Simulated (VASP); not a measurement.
**GaP: optical-spectrum calculation (part 2 of 4)**

Continued. System: GaP (F-43m, 2 atoms in the cell). Method: Kohn-Sham DFT of a periodic cell, PBEsol with D3(BJ), spin-orbit coupling, VASP PAW PBE potentials, materialsproject, no spin polarisation (VASP 6.6.1); cutoff 800 eV, 6×6×6 k-mesh, Gaussian smearing of 0.1 eV. The structure derives from an entry of the Crystallography Open Database.

Geometry of the input (Å; fractional positions):
```
0.0000  2.7252  2.7252
2.7252  0.0000  2.7252
2.7252  2.7252  0.0000
Ga 0.0000  0.0000  0.0000
P  0.7500  0.7500  0.7500
```

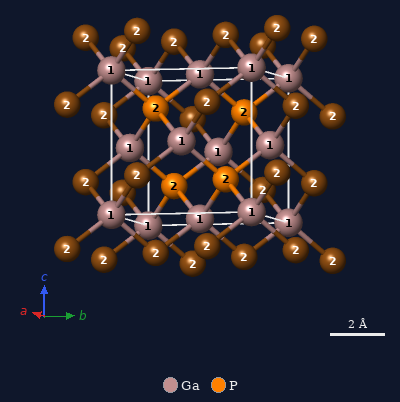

The structure as given in the input (ball-and-stick view of the cell 4 times as large as that of the calculation, set on its symmetry axes, seen at an oblique angle; neighbours outside the cell are drawn fainter; atoms are numbered from 1 in the order of the input).

**Parts of OUTCAR, continued**
```
  FORCE on cell =-STRESS in cart. coord.  units (eV):
  Direction    XX          YY          ZZ          XY          YZ          ZX
  --------------------------------------------------------------------------------------
  -------------------------------------------------------------------------------------
  Total      -0.66677    -0.66677    -0.66677     0.00000     0.00000    -0.00000
  in kB     -26.39007   -26.39007   -26.39007     0.00000     0.00000    -0.00000
  external pressure =      -26.39 kB  Pullay stress =        0.00 kB

 VOLUME and BASIS-vectors are now :
 -----------------------------------------------------------------------------
  energy-cutoff  :      800.00
  volume of cell :       40.48
      direct lattice vectors                 reciprocal lattice vectors
     0.000000000  2.725250000  2.725250000    -0.183469406  0.183469406  0.183469406
     2.725250000  0.000000000  2.725250000     0.183469406 -0.183469406  0.183469406
     2.725250000  2.725250000  0.000000000     0.183469406  0.183469406 -0.183469406

 POSITION                                       TOTAL-FORCE (eV/Angst)
 -----------------------------------------------------------------------------------
      0.00000      0.00000      0.00000        -0.000000     -0.000000     -0.000000
      4.08788      4.08788      4.08788         0.000000      0.000000      0.000000
 -----------------------------------------------------------------------------------
    total drift:                               -0.000000     -0.000000     -0.000000

  FREE ENERGIE OF THE ION-ELECTRON SYSTEM (eV)
  ---------------------------------------------------
  free  energy   TOTEN  =       -10.4749250038 eV

  energy  without entropy=      -10.4749250038  energy(sigma->0) =      -10.47492500

 electrical conductivity sigma (Mega S m-1) (frequency dependency in vasprun.xml)
  --------------------------------------------------------------------------------------
       0.000       0.000       0.000
       0.000       0.000       0.000
       0.000       0.000       0.000

  frequency dependent IMAGINARY DIELECTRIC FUNCTION (independent particle, no local field effects) density-density
     E(ev)      X         Y         Z        XY        YZ        ZX
  --------------------------------------------------------------------------------------------------------------
     0.00000     0.00000     0.00000     0.00000     0.00000     0.00000     0.00000
     0.65457     0.18423     0.18423     0.18423     0.00000     0.00000    -0.00000
     1.30914     0.78476     0.78476     0.78476     0.00000     0.00000    -0.00000
     1.96372     2.97400     2.97400     2.97400    -0.00000     0.00000    -0.00000
     2.61829    28.18890    28.18890    28.18890    -0.00000     0.00000    -0.00000
     3.27286     4.05971     4.05971     4.05971    -0.00000    -0.00000     0.00000
     3.92743    21.43672    21.43672    21.43672    -0.00000    -0.00000     0.00000
     4.58200    17.13722    17.13722    17.13722    -0.00000    -0.00000    -0.00000
     5.23657     6.06826     6.06826     6.06826    -0.00000    -0.00000    -0.00000
     5.89115     7.78830     7.78830     7.78830     0.00000    -0.00000     0.00000
     6.54572     6.37907     6.37907     6.37907     0.00000     0.00000     0.00000
     7.20029     6.34870     6.34870     6.34870    -0.00000     0.00000    -0.00000
     7.85486     3.23957     3.23957     3.23957    -0.00000    -0.00000    -0.00000
     8.50943     2.56597     2.56597     2.56597    -0.00000    -0.00000    -0.00000
     9.16401     1.26471     1.26471     1.26471     0.00000     0.00000    -0.00000
     9.81858     1.68094     1.68094     1.68094     0.00000    -0.00000    -0.00000
    10.47315     1.02447     1.02447     1.02447     0.00000     0.00000    -0.00000
    11.12772     0.88719     0.88719     0.88719     0.00000     0.00000    -0.00000
    11.78229     0.62555     0.62555     0.62555    -0.00000    -0.00000    -0.00000
    12.43686     0.58731     0.58731     0.58731    -0.00000     0.00000    -0.00000
    13.09144     0.32501     0.32501     0.32501    -0.00000     0.00000    -0.00000
    13.74601     0.36469     0.36469     0.36469    -0.00000     0.00000    -0.00000
    14.40058     0.29964     0.29964     0.29964    -0.00000     0.00000    -0.00000
    15.05515     0.36564     0.36564     0.36564    -0.00000     0.00000    -0.00000
    15.70972     0.15375     0.15375     0.15375    -0.00000     0.00000    -0.00000
    16.36430     0.17946     0.17946     0.17946    -0.00000     0.00000    -0.00000
    17.01887     0.21888     0.21888     0.21888    -0.00000    -0.00000    -0.00000
    17.67344     0.18631     0.18631     0.18631     0.00000     0.00000    -0.00000
    18.32801     0.21052     0.21052     0.21052    -0.00000     0.00000    -0.00000
    18.98258     0.31096     0.31096     0.31096    -0.00000     0.00000    -0.00000
    19.63716     0.22861     0.22861     0.22861    -0.00000     0.00000    -0.00000
    20.29173     0.18997     0.18997     0.18997    -0.00000     0.00000    -0.00000
    20.94630     0.10952     0.10952     0.10952     0.00000     0.00000    -0.00000
    21.60087     0.14892     0.14892     0.14892     0.00000     0.00000    -0.00000
    22.25544     0.17853     0.17853     0.17853     0.00000     0.00000    -0.00000
    22.91001     0.13740     0.13740     0.13740     0.00000     0.00000    -0.00000
    23.56459     0.11203     0.11203     0.11203     0.00000     0.00000    -0.00000
    24.21916     0.06866     0.06866     0.06866    -0.00000     0.00000    -0.00000
    24.87373     0.08318     0.08318     0.08318    -0.00000     0.00000    -0.00000
    25.52830     0.08992     0.08992     0.08992     0.00000     0.00000    -0.00000
    26.18287     0.12783     0.12783     0.12783     0.00000     0.00000    -0.00000
    26.83745     0.11047     0.11047     0.11047     0.00000     0.00000    -0.00000
    27.49202     0.15109     0.15109     0.15109    -0.00000     0.00000    -0.00000
    28.14659     0.11440     0.11440     0.11440    -0.00000     0.00000    -0.00000
    28.80116     0.09726     0.09726     0.09726     0.00000     0.00000    -0.00000
    29.45573     0.05417     0.05417     0.05417     0.00000     0.00000    -0.00000
    30.11030     0.06211     0.06211     0.06211     0.00000     0.00000    -0.00000
    30.76488     0.06595     0.06595     0.06595     0.00000     0.00000    -0.00000
    31.41945     0.10893     0.10893     0.10893    -0.00000     0.00000    -0.00000
    32.07402     0.10952     0.10952     0.10952    -0.00000     0.00000    -0.00000
    32.72859     0.07438     0.07438     0.07438     0.00000     0.00000    -0.00000
    33.38316     0.07046     0.07046     0.07046     0.00000     0.00000    -0.00000
    34.03774     0.05950     0.05950     0.05950     0.00000     0.00000    -0.00000
    34.69231     0.04291     0.04291     0.04291     0.00000     0.00000    -0.00000
    35.34688     0.05002     0.05002     0.05002     0.00000     0.00000    -0.00000
    36.00145     0.08388     0.08388     0.08388     0.00000     0.00000    -0.00000
    36.65602     0.05094     0.05094     0.05094     0.00000     0.00000    -0.00000
    37.31059     0.06034     0.06034     0.06034     0.00000     0.00000    -0.00000
    37.96517     0.06919     0.06919     0.06919     0.00000     0.00000    -0.00000
    38.61974     0.06042     0.06042     0.06042     0.00000     0.00000    -0.00000
    39.27431     0.06418     0.06418     0.06418     0.00000     0.00000    -0.00000
    39.92888     0.04553     0.04553     0.04553     0.00000     0.00000    -0.00000
    40.58345     0.06245     0.06245     0.06245     0.00000     0.00000    -0.00000
    41.23803     0.03858     0.03858     0.03858     0.00000     0.00000    -0.00000
    41.89260     0.05820     0.05820     0.05820     0.00000     0.00000    -0.00000
    42.54717     0.05029     0.05029     0.05029     0.00000     0.00000    -0.00000
    43.20174     0.03088     0.03088     0.03088     0.00000     0.00000    -0.00000
    43.85631     0.06406     0.06406     0.06406     0.00000     0.00000    -0.00000
    44.51088     0.08757     0.08757     0.08757     0.00000     0.00000    -0.00000
    45.16546     0.10114     0.10114     0.10114     0.00000     0.00000    -0.00000
    45.82003     0.05923     0.05923     0.05923     0.00000     0.00000    -0.00000
    46.47460     0.03574     0.03574     0.03574     0.00000     0.00000    -0.00000
    47.12917     0.04561     0.04561     0.04561     0.00000     0.00000    -0.00000
    47.78374     0.03737     0.03737     0.03737     0.00000     0.00000    -0.00000
    48.43832     0.02650     0.02650     0.02650    -0.00000     0.00000    -0.00000
    49.09289     0.02284     0.02284     0.02284    -0.00000     0.00000    -0.00000
    49.74746     0.01310     0.01310     0.01310     0.00000     0.00000    -0.00000
    50.40203     0.00440     0.00440     0.00440     0.00000     0.00000    -0.00000
    51.05660     0.00320     0.00320     0.00320     0.00000     0.00000    -0.00000
    51.71118     0.00237     0.00237     0.00237     0.00000     0.00000    -0.00000
    52.36575     0.00096     0.00096     0.00096     0.00000     0.00000    -0.00000
    53.02032     0.00081     0.00081     0.00081     0.00000     0.00000    -0.00000
    53.67489     0.00072     0.00072     0.00072     0.00000     0.00000    -0.00000
    54.32946     0.00065     0.00065     0.00065     0.00000     0.00000    -0.00000
    54.98403     0.00060     0.00060     0.00060     0.00000     0.00000    -0.00000
    55.63861     0.00056     0.00056     0.00056     0.00000     0.00000    -0.00000
    56.29318     0.00052     0.00052     0.00052     0.00000     0.00000    -0.00000
    56.94775     0.00049     0.00049     0.00049     0.00000     0.00000    -0.00000
    57.60232     0.00046     0.00046     0.00046     0.00000     0.00000    -0.00000
    58.25689     0.00044     0.00044     0.00044     0.00000     0.00000    -0.00000
    58.91147     0.00042     0.00042     0.00042     0.00000     0.00000    -0.00000
    59.56604     0.00040     0.00040     0.00040     0.00000     0.00000    -0.00000
    60.22061     0.00038     0.00038     0.00038     0.00000     0.00000    -0.00000
    60.87518     0.00036     0.00036     0.00036     0.00000     0.00000    -0.00000
    61.52975     0.00035     0.00035     0.00035     0.00000     0.00000    -0.00000
    62.18432     0.00033     0.00033     0.00033     0.00000     0.00000    -0.00000
    62.83890     0.00032     0.00032     0.00032     0.00000     0.00000    -0.00000
    63.49347     0.00031     0.00031     0.00031     0.00000     0.00000    -0.00000
    64.14804     0.00029     0.00029     0.00029     0.00000     0.00000    -0.00000
    64.80261     0.00028     0.00028     0.00028     0.00000     0.00000    -0.00000

  frequency dependent      REAL DIELECTRIC FUNCTION (independent particle, no local field effects) density-density
     E(ev)        X           Y           Z          XY          YZ          ZX
  --------------------------------------------------------------------------------------------------------------
     0.00000    14.12508    14.12508    14.12508     0.00000     0.00000    -0.00000
     0.65457    14.68031    14.68031    14.68031    -0.00000    -0.00000    -0.00000
     1.30914    17.14404    17.14404    17.14404    -0.00000    -0.00000    -0.00000
     1.96372    16.53419    16.53419    16.53419    -0.00000    -0.00000    -0.00000
     2.61829    31.67195    31.67195    31.67195    -0.00000    -0.00000    -0.00000
     3.27286    12.49537    12.49537    12.49537    -0.00000    -0.00000    -0.00000
     3.92743    20.54225    20.54225    20.54225    -0.00000    -0.00000    -0.00000
     4.58200   -21.09202   -21.09202   -21.09202     0.00000     0.00000     0.00000
     5.23657    -6.18320    -6.18320    -6.18320     0.00000     0.00000     0.00000
     5.89115    -4.58728    -4.58728    -4.58728     0.00000     0.00000    -0.00000
     6.54572    -2.96452    -2.96452    -2.96452     0.00000     0.00000     0.00000
     7.20029    -4.68993    -4.68993    -4.68993    -0.00000    -0.00000    -0.00000
     7.85486    -5.60844    -5.60844    -5.60844     0.00000     0.00000     0.00000
     8.50943    -5.04418    -5.04418    -5.04418     0.00000     0.00000    -0.00000
     9.16401    -2.29675    -2.29675    -2.29675     0.00000     0.00000    -0.00000
     9.81858    -1.53050    -1.53050    -1.53050     0.00000     0.00000    -0.00000
    10.47315    -2.09893    -2.09893    -2.09893     0.00000     0.00000     0.00000
    11.12772    -1.26939    -1.26939    -1.26939     0.00000     0.00000     0.00000
    11.78229    -1.57800    -1.57800    -1.57800     0.00000     0.00000     0.00000
    12.43686    -1.02389    -1.02389    -1.02389     0.00000     0.00000     0.00000
    13.09144    -0.68300    -0.68300    -0.68300     0.00000     0.00000    -0.00000
    13.74601    -0.70001    -0.70001    -0.70001     0.00000     0.00000     0.00000
    14.40058    -0.50154    -0.50154    -0.50154     0.00000     0.00000     0.00000
    15.05515    -0.35909    -0.35909    -0.35909     0.00000     0.00000     0.00000
    15.70972    -0.20835    -0.20835    -0.20835     0.00000     0.00000     0.00000
    16.36430    -0.00327    -0.00327    -0.00327     0.00000     0.00000     0.00000
    17.01887     0.07963     0.07963     0.07963     0.00000     0.00000     0.00000
    17.67344     0.10154     0.10154     0.10154     0.00000     0.00000     0.00000
    18.32801     0.24217     0.24217     0.24217     0.00000     0.00000     0.00000
    18.98258     0.23123     0.23123     0.23123     0.00000     0.00000     0.00000
    19.63716     0.20890     0.20890     0.20890     0.00000     0.00000     0.00000
    20.29173     0.27878     0.27878     0.27878     0.00000     0.00000     0.00000
    20.94630     0.31593     0.31593     0.31593     0.00000     0.00000     0.00000
    21.60087     0.43542     0.43542     0.43542     0.00000     0.00000     0.00000
    22.25544     0.41617     0.41617     0.41617     0.00000     0.00000     0.00000
    22.91001     0.42002     0.42002     0.42002     0.00000     0.00000     0.00000
    23.56459     0.46688     0.46688     0.46688     0.00000     0.00000     0.00000
    24.21916     0.49868     0.49868     0.49868     0.00000     0.00000     0.00000
    24.87373     0.57732     0.57732     0.57732     0.00000     0.00000     0.00000
    25.52830     0.58450     0.58450     0.58450     0.00000     0.00000     0.00000
    26.18287     0.61603     0.61603     0.61603     0.00000     0.00000     0.00000
    26.83745     0.59984     0.59984     0.59984     0.00000     0.00000     0.00000
    27.49202     0.64626     0.64626     0.64626     0.00000     0.00000     0.00000
    28.14659     0.61154     0.61154     0.61154     0.00000     0.00000     0.00000
    28.80116     0.61809     0.61809     0.61809     0.00000     0.00000     0.00000
    29.45573     0.64620     0.64620     0.64620     0.00000     0.00000     0.00000
    30.11030     0.67539     0.67539     0.67539     0.00000     0.00000     0.00000
    30.76488     0.71728     0.71728     0.71728     0.00000     0.00000     0.00000
    31.41945     0.72322     0.72322     0.72322     0.00000     0.00000     0.00000
    32.07402     0.68866     0.68866     0.68866     0.00000     0.00000     0.00000
    32.72859     0.69209     0.69209     0.69209     0.00000     0.00000     0.00000
    33.38316     0.72461     0.72461     0.72461     0.00000     0.00000     0.00000
    34.03774     0.72712     0.72712     0.72712     0.00000     0.00000     0.00000
    34.69231     0.73954     0.73954     0.73954     0.00000     0.00000     0.00000
    35.34688     0.77722     0.77722     0.77722     0.00000     0.00000     0.00000
    36.00145     0.77659     0.77659     0.77659     0.00000     0.00000     0.00000
    36.65602     0.75676     0.75676     0.75676     0.00000     0.00000     0.00000
    37.31059     0.78317     0.78317     0.78317     0.00000     0.00000     0.00000
    37.96517     0.78083     0.78083     0.78083     0.00000     0.00000     0.00000
    38.61974     0.77970     0.77970     0.77970     0.00000     0.00000     0.00000
    39.27431     0.77707     0.77707     0.77707     0.00000     0.00000     0.00000
    39.92888     0.80024     0.80024     0.80024     0.00000     0.00000     0.00000
    40.58345     0.81352     0.81352     0.81352     0.00000     0.00000     0.00000
    41.23803     0.81447     0.81447     0.81447     0.00000     0.00000     0.00000
    41.89260     0.82385     0.82385     0.82385     0.00000     0.00000     0.00000
    42.54717     0.81242     0.81242     0.81242     0.00000     0.00000     0.00000
    43.20174     0.84324     0.84324     0.84324     0.00000     0.00000     0.00000
    43.85631     0.85977     0.85977     0.85977     0.00000     0.00000     0.00000
    44.51088     0.84031     0.84031     0.84031     0.00000     0.00000     0.00000
    45.16546     0.81426     0.81426     0.81426     0.00000     0.00000     0.00000
    45.82003     0.78369     0.78369     0.78369     0.00000     0.00000     0.00000
    46.47460     0.80269     0.80269     0.80269     0.00000     0.00000     0.00000
    47.12917     0.81146     0.81146     0.81146     0.00000     0.00000     0.00000
    47.78374     0.82039     0.82039     0.82039     0.00000     0.00000     0.00000
    48.43832     0.81609     0.81609     0.81609     0.00000     0.00000     0.00000
    49.09289     0.82354     0.82354     0.82354     0.00000     0.00000     0.00000
    49.74746     0.82393     0.82393     0.82393     0.00000     0.00000     0.00000
    50.40203     0.83540     0.83540     0.83540     0.00000     0.00000     0.00000
    51.05660     0.84676     0.84676     0.84676     0.00000     0.00000     0.00000
    51.71118     0.85247     0.85247     0.85247     0.00000     0.00000     0.00000
    52.36575     0.85943     0.85943     0.85943     0.00000     0.00000     0.00000
    53.02032     0.86515     0.86515     0.86515     0.00000     0.00000     0.00000
    53.67489     0.87013     0.87013     0.87013     0.00000     0.00000     0.00000
    54.32946     0.87461     0.87461     0.87461     0.00000     0.00000     0.00000
    54.98403     0.87872     0.87872     0.87872     0.00000     0.00000     0.00000
    55.63861     0.88251     0.88251     0.88251     0.00000     0.00000     0.00000
    56.29318     0.88605     0.88605     0.88605     0.00000     0.00000     0.00000
    56.94775     0.88937     0.88937     0.88937     0.00000     0.00000     0.00000
    57.60232     0.89250     0.89250     0.89250     0.00000     0.00000     0.00000
    58.25689     0.89545     0.89545     0.89545     0.00000     0.00000     0.00000
    58.91147     0.89826     0.89826     0.89826     0.00000     0.00000     0.00000
    59.56604     0.90092     0.90092     0.90092     0.00000     0.00000     0.00000
    60.22061     0.90346     0.90346     0.90346     0.00000     0.00000     0.00000
    60.87518     0.90589     0.90589     0.90589     0.00000     0.00000     0.00000
    61.52975     0.90820     0.90820     0.90820     0.00000     0.00000     0.00000
    62.18432     0.91042     0.91042     0.91042     0.00000     0.00000     0.00000
    62.83890     0.91255     0.91255     0.91255     0.00000     0.00000     0.00000
    63.49347     0.91459     0.91459     0.91459     0.00000     0.00000     0.00000
    64.14804     0.91655     0.91655     0.91655     0.00000     0.00000     0.00000
    64.80261     0.91844     0.91844     0.91844     0.00000     0.00000     0.00000
```

Launch command: `mpirun -np 1 vasp_ncl > vasp.out`.
